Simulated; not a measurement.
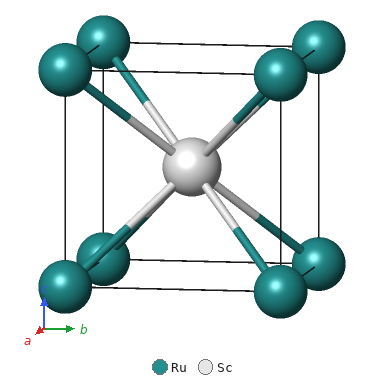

System: ScRu, space group Pm-3m (No. 221). The picture shows the conventional cell.

The given structure:
```yaml
crystal:
  lattice:
    - [3.20300, 0.00000, 0.00000]
    - [0.00000, 3.20300, 0.00000]
    - [0.00000, 0.00000, 3.20300]
  atoms:
    - { symbol: Ru, position: [0.00000, 0.00000, 0.00000] }
    - { symbol: Sc, position: [0.50000, 0.50000, 0.50000] }
```

Method: all-electron LAPW DFT, collinear spins; energies at scaled volumes of the given cell, shape and fractions fixed, counted from the fit's minimum, third-order Birch-Murnaghan fit. Level: PBE with D3(BJ), collinear spin. Hubbard U: Ru d 1 eV, Sc d 5.3 eV.

k mesh 8×8×8; occupations Gaussian; smearing width 0.01 eV; potentials all electron LAPW, non relativistic; fixed cell moment 1 μB; program settings basis error eV/atom 0.001.

What does the calculation give for the energy and pressure against volume? The volume takes the values 15.44, 15.77, 16.10, 16.43, 16.76, 17.09, 17.42 Å³/atom.

A third-order Birch–Murnaghan fit gives V0 = 16.46 Å³/atom, B0 = 139 GPa and B′ = 3.8. The energy is 30.14 meV/atom at volume 15.44 Å³/atom and 22.10 meV/atom at 17.42 Å³/atom; the lowest computed point is at volume 16.43 Å³/atom (0.08 meV/atom), and no other minimum shows. The pressure falls from 10.13 GPa at volume 15.44 Å³/atom to −7.09 GPa at 17.42 Å³/atom, and changes sign near 16.47 Å³/atom.

```
volume (Å³/atom)  energy (meV/atom)  pressure (GPa)
           15.44              30.14           10.13
           15.77              13.24            6.42
           16.10               3.53            3.10
           16.43               0.08            0.32
           16.76               2.27           -2.41
           17.09               9.79           -4.87
           17.42              22.10           -7.09
```

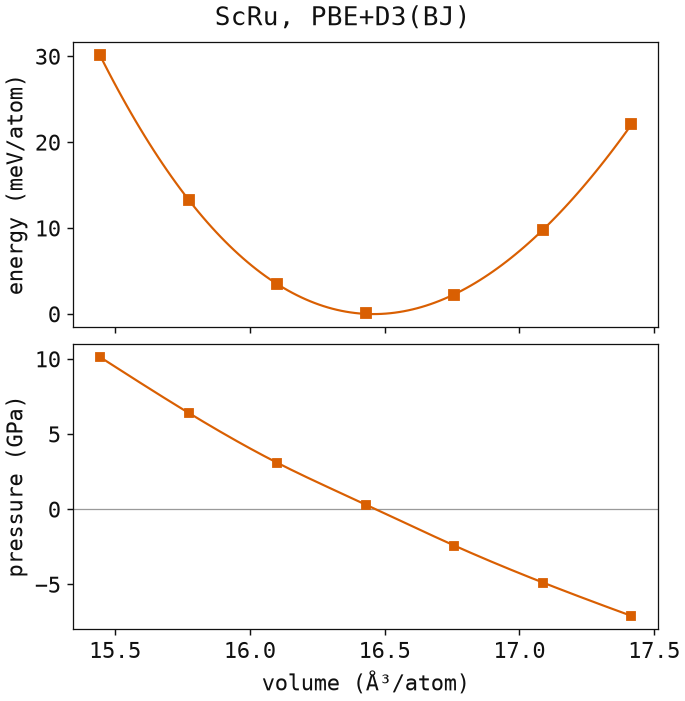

Note: the program warns: filled band counts differ across k points.

The PBE+D3(BJ)+U equation of state behind this (2 atoms in its input) took 4.1 min of wall time on one thread of Intel Xeon Platinum 8259CL (Skylake/Cascade Lake). The host was shared, and the program was a development build.
